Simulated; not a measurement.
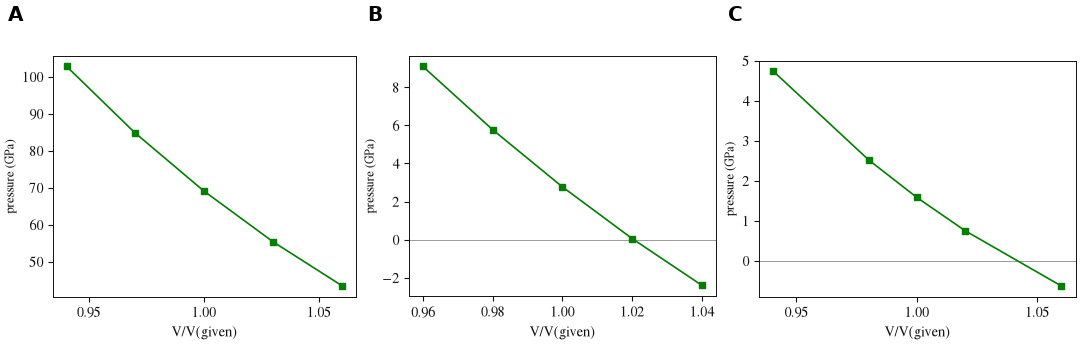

Each panel shows the pressure against V/V(given) for one of these solids: BAs, F-43m (No. 216), 13.6 Å³/atom; GaN, Fm-3m (No. 225), 7.9 Å³/atom; In, I4/mmm (No. 139), 26.4 Å³/atom.

Method: periodic Kohn-Sham DFT of a crystal at fixed atoms, scaled to the stated factor times the given cell; pressure positive in compression, energy less spherical unpolarised free atoms. Level: PBE.

### Match the panels to the solids.

A is GaN (pressure from 43.5 GPa to 102.8 GPa); B is BAs (pressure from −2.4 GPa to 9.1 GPa); C is In (pressure from −0.630 GPa to 4.736 GPa).

For GaN, limits of the calculation: cell far from its zero-pressure volume; the volumes run don't bracket the minimum of the energy, so any equilibrium value is extrapolated.

For In, limits of the calculation: field gradient without spin-orbit coupling on heavy atoms; no gap: field gradients move with the k mesh; shape and atomic fractions are frozen while scaling, which makes layered, chain and framework solids too stiff.

Timing: 15 timed runs behind this needed 3.1 to 24 s of wall time each (median 4.2 s), on one thread of Intel Xeon Platinum 8175M (Skylake/Cascade Lake) or Intel Xeon Platinum 8488C (Sapphire Rapids), where recorded. Some hosts were shared, so the times are rough. The program was a development build.
